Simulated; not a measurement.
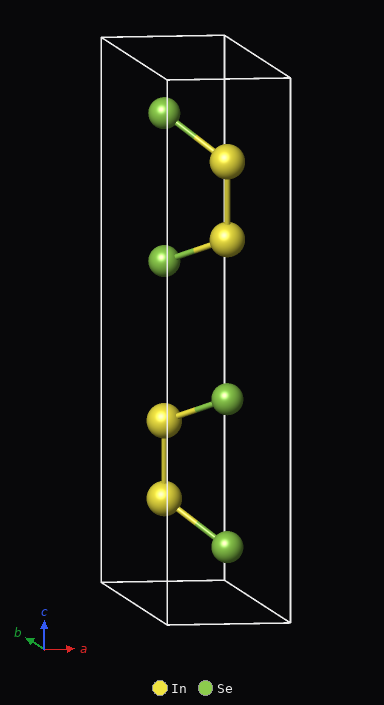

An orthographic ball-and-stick view of the structure, from a general direction. The conventional unit cell is drawn as a box.

Size of the cell: a = 4.09 Å, b = 4.09 Å, c = 19.80 Å, α = 90.00°, β = 90.00°, γ = 120.00°.

What composition does the cell have?

Answer. InSe. The cell holds 4 In, 4 Se, counting shared atoms by their share.

Which of the 230 space groups is it?

Answer. P6_3/mmc (No. 194), with In on 4f and Se on 4f.

In how many dimensions do the bonds extend?

Answer. The contacts within bonding distance build InSe layers parallel to (001).

Its origin is a structure based on an entry of the Crystallography Open Database. It was relaxed at fixed volume with DFT PBE, scalar-relativistic, plane waves, PAW.

Run time: a run of the PBE fixed-volume relaxation behind this needed 4.4 min of wall time on one thread of Intel Xeon Platinum 8375C (Ice Lake). Shared host; development build.
